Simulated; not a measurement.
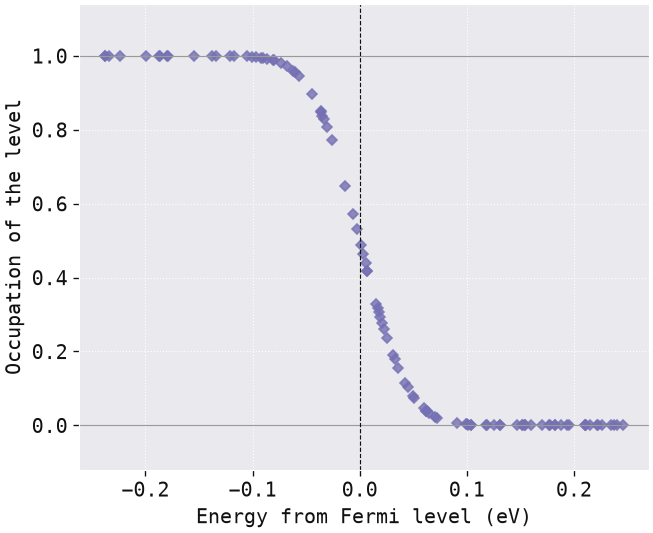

Occupations of the one-electron levels of the k mesh against their energy, from a run on TiNi, space group Pm-3m, 2 atoms in the cell, with the program.

> Name the smearing function and its width.

Gaussian smearing with a width of 0.05 eV. The occupations stay between 0 and 1 and die off fast, as an error function; the slope at the Fermi level is 1/(√π × width).

The run behind this (2 atoms in its input) took 8 s of wall time on 4 threads of Arm Neoverse V1, with a peak memory of 0.41 GiB. The host was shared, so the time is rough. The program was a development build.
